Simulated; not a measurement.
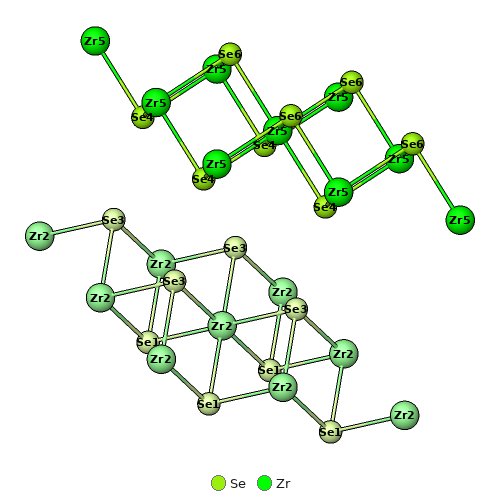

The system is a bilayer of two ZrSe₂ sheets (1T type), the upper one turned by 180 degrees about the normal (6 atoms in the cell); the picture shows the structure at the first grid point; the lower layer is drawn fainter. The upper layer of a bilayer is slid over the lower one; relaxed at each slide: nothing; the origin of the map has Se4 above Se3; the distance between the facing planes is held at 3.51 Å. Places are given modulo a cell vector. The map is drawn in real space over the plane of the slide. The scan uses a 6 × 6 grid; 7 points were computed and 29 follow by symmetry. All energies are given in mJ/m² relative to the lowest grid point. At a held distance the lowest stacking need not be the one that binds best once the distance relaxes. Theory: DFT PBE+D3(BJ), scalar-relativistic, plane waves, PAW. Settings: cutoff 420 eV, k-mesh 9×9×1, gaussian smearing 0.05 eV, no spin polarisation.

Its coordinates:

```yaml
crystal:
  lattice:
    - [3.75463, 0.00000, 0.00000]
    - [-1.87731, 3.25160, 0.00000]
    - [0.00000, 0.00000, 23.87522]
  atoms:
    - { symbol: Se, position: [0.66667, 0.33334, 0.18848] }
    - { symbol: Zr, position: [0.00000, 0.00000, 0.25524] }
    - { symbol: Se, position: [0.33333, 0.66666, 0.32199] }
    - { symbol: Se, position: [0.33333, 0.66666, 0.46901] }
    - { symbol: Zr, position: [0.00000, 0.00000, 0.53576] }
    - { symbol: Se, position: [0.66667, 0.33334, 0.60252] }
```

Range: slide of the upper layer along the first cell vector from 0.000 to 0.833; slide of the upper layer along the second cell vector from 0.000 to 0.833.

**What will the energy surface look like?**

The lowest grid point is at (2/6, 4/6) of the cell vectors; the map holds 2 wells of about this depth. The highest grid point, (0/6, 0/6) of the cell vectors, lies 43.6 mJ/m² above the lowest. On the interpolated surface the easiest way out of the lowest well to a well of about the same depth near (4/6, 2/6) of the cell vectors passes a barrier of about 4.5 mJ/m². Facing atoms of the upper layer at the lowest point: Se above Se of a deeper plane, the Zr behind them above Se; at the highest: Se above Se, the Zr behind them above Zr.

| second ↓, first → | 0/6 | 1/6 | 2/6 | 3/6 | 4/6 | 5/6 |
| --- | --- | --- | --- | --- | --- | --- |
| 5/6 | 33.6 | 18.9 | 4.6 | 4.6 | 18.9 | 33.6 |
| 4/6 | 14.0 | 4.6 | 0.0 | 4.6 | 14.0 | 18.9 |
| 3/6 | 4.5 | 4.6 | 4.6 | 4.5 | 4.6 | 4.6 |
| 2/6 | 14.0 | 18.9 | 14.0 | 4.6 | 0.0 | 4.6 |
| 1/6 | 33.6 | 33.6 | 18.9 | 4.6 | 4.6 | 18.9 |
| 0/6 | 43.6 | 33.6 | 14.0 | 4.5 | 14.0 | 33.6 |

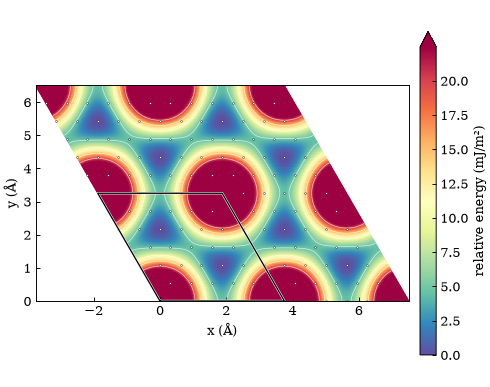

Drawn: a smooth colour map with a few white contour lines, dots at the grid points, the outline of one cell of the 2 × 2 shown, one colour for all values above the top of the scale. Between grid points the surface is interpolated.

Each point was launched as `dft run input.yaml --threads 1 --pin off --max-ram 3072MiB --backend cpu --events-out ev --progress --plain --runs-dir out`. The whole map (7 points run) took 5.2 min on 1 thread of Arm Neoverse V2, on a shared host.

PAW datasets: the set soft_1.
